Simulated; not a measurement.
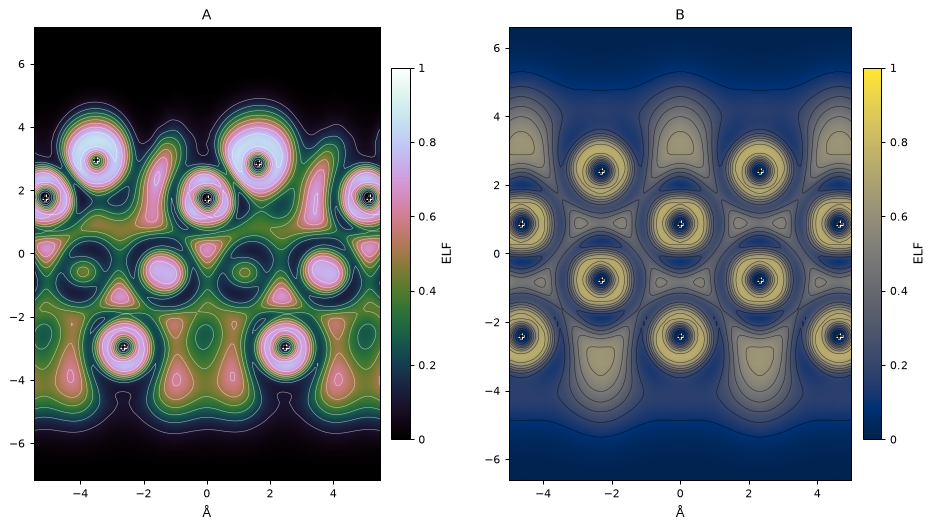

The ELF of 2 systems, each on a plane through atoms (crosses mark nuclei in the plane).

These are results of an electronic-structure code, DFT PBE+D3(BJ), scalar-relativistic, plane waves, PAW, not measurements.

System 1: Ta (slab), the (11̄0) plane of the calculation cell, a cut from vacuum to vacuum. Relaxed with some atoms held in place (force components of up to 0.6 eV/Å remain on those).

```
Ta
1.0
     6.56989    0.00000    0.00000
     0.00000    6.56989    0.00000
     0.00000    0.00000   20.92742
Ta
16
Direct
  0.25000 0.75000 0.38227
  0.25000 0.25000 0.38227
  0.75000 0.75000 0.38227
  0.75000 0.25000 0.38227
  0.50000 0.50000 0.46076
  0.50000 0.00000 0.46076
  0.00000 0.50000 0.46076
  0.00000 0.00000 0.46076
  0.75000 0.25000 0.53913
  0.75000 0.75000 0.53913
  0.25000 0.25000 0.53913
  0.25000 0.75000 0.53913
  0.00000 0.00000 0.61256
  0.00000 0.50000 0.61256
  0.50000 0.00000 0.61256
  0.50000 0.50000 0.61256
```

System 2: Ta$_{12}$NO (slab), the (110) plane of the calculation cell, a cut from vacuum to vacuum. The program warned that a starting moment wasn't kept; spin-polarised, but the moments vanished.

```yaml
crystal:
  lattice:
    - [5.91368, 0.00000, 0.00000]
    - [-2.95684, 5.12140, 0.00000]
    - [0.00000, 0.00000, 23.53140]
  atoms:
    - { symbol: Ta, position: [0.33333, 0.16667, 0.33997] }
    - { symbol: Ta, position: [0.33333, 0.66667, 0.33997] }
    - { symbol: Ta, position: [0.83333, 0.16667, 0.33997] }
    - { symbol: Ta, position: [0.83333, 0.66667, 0.33997] }
    - { symbol: Ta, position: [0.57882, 0.16691, 0.44132] }
    - { symbol: Ta, position: [0.58100, 0.66376, 0.44206] }
    - { symbol: Ta, position: [0.07941, 0.16412, 0.44089] }
    - { symbol: Ta, position: [0.07804, 0.66793, 0.44034] }
    - { symbol: Ta, position: [0.11612, 0.43513, 0.53970] }
    - { symbol: Ta, position: [0.12740, 0.93833, 0.54702] }
    - { symbol: Ta, position: [0.62562, 0.43658, 0.54932] }
    - { symbol: Ta, position: [0.61819, 0.93696, 0.54101] }
    - { symbol: N, position: [0.27574, 0.27760, 0.58746] }
    - { symbol: O, position: [0.77684, 0.77942, 0.59183] }
```

Which map belongs to which system?

Answer. Panel A is system 2, Ta$_{12}$NO: the plane holds Ta, N and O. Ta–N (1.98 Å): the ELF peaks at about 0.80 in the valence shell of N, 0.6 Å from its nucleus, and drops to about 0.30 between the two atoms; no shared electron pair shows on this line. Panel B is system 1, Ta: the plane holds Ta. Ta–Ta (2.79 Å): the ELF is about 0.30 at the midpoint; no localised pair shows between them.

Time and hardware: of two timed runs behind this (PBE+D3(BJ) relaxation; inputs of 14 to 16 atoms), the shorter needed 50 s of wall time and the longer 34 min, on 4 threads of Arm Neoverse V1 or Intel Xeon Platinum 8488C (Sapphire Rapids). Launch command of the longer: `dft run input.yaml --threads 4 --pin off --max-ram 10240MiB --backend cpu --events-out ev --progress --plain --runs-dir out`. The hosts were shared, and the program was a development build.
